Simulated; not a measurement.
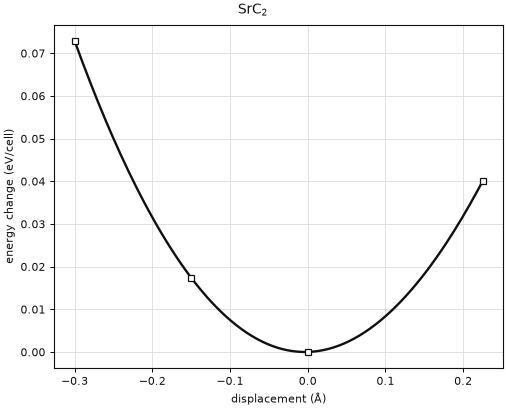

The picture above shows the energy change against displacement for SrC₂, space group R-3m (No. 166).

Starting cell:
```
CELL_PARAMETERS angstrom
2.51733 1.45338 2.30666
-2.51733 1.45338 2.30666
0.00000 -2.90676 2.30666
ATOMIC_POSITIONS crystal
Sr 0.00000 0.00000 0.00000
C 0.59156 0.59156 0.59156
C 0.40844 0.40844 0.40844
```

Computed with an electronic-structure code: all atoms of one element of a crystal moved along a line, all else fixed, by plane-wave density functional theory with PAW datasets, free energies less that of the undisturbed cell, pressure positive in compression; scalar-relativistic. Level: PBEsol, no spin polarisation.

wave cutoff 420 eV; k mesh 9×9×9; occupations Gaussian; smearing width 0.05 eV; k shift (0, 0, 0) (mesh steps); start as given; moved element C; direction (0.5774, 0.5774, 0.5774) (Cartesian unit vector).

From this curve and the settings, what does the calculation give for the force along the direction (sum over moved atoms), pressure and gap on the k mesh at the same points?

The force along the direction (sum over moved atoms) falls from 0.5136 eV/Å at displacement −0.300 Å to −0.3675 eV/Å at 0.225 Å, and changes sign near 0.00 Å. The pressure goes from −1.585 GPa at displacement −0.300 Å to −2.192 GPa at 0.225 Å, not monotonically, with a low of −2.972 GPa at 0.000 Å. The gap on the k mesh stays open and runs from 1.695 eV at displacement −0.300 Å to 1.697 eV at 0.225 Å, with its largest value, 1.699 eV, at 0.000 Å.

```json
{"displacement (Å)": "-0.300", "force along the direction (sum over moved atoms) (eV/Å)": "0.5136", "pressure (GPa)": "-1.585", "gap on the k mesh (eV)": "1.695"}
{"displacement (Å)": "-0.150", "force along the direction (sum over moved atoms) (eV/Å)": "0.2361", "pressure (GPa)": "-2.626", "gap on the k mesh (eV)": "1.698"}
{"displacement (Å)": "0.000", "force along the direction (sum over moved atoms) (eV/Å)": "0.0000", "pressure (GPa)": "-2.972", "gap on the k mesh (eV)": "1.699"}
{"displacement (Å)": "0.225", "force along the direction (sum over moved atoms) (eV/Å)": "-0.3675", "pressure (GPa)": "-2.192", "gap on the k mesh (eV)": "1.697"}
```

Limits of the calculation: odd k mesh can miss points on the zone edge; reference crystal is not relaxed.

Run times: 4 of the runs behind this (PBEsol single point; inputs of 3 atoms) took 4.4 to 34 s of wall time each, on one thread (processor not recorded). Launch command: `dft run input.yaml --threads 1 --pin off --max-ram 1228MiB --backend cpu --events-out ev --progress --plain --runs-dir out`. The program was a development build.
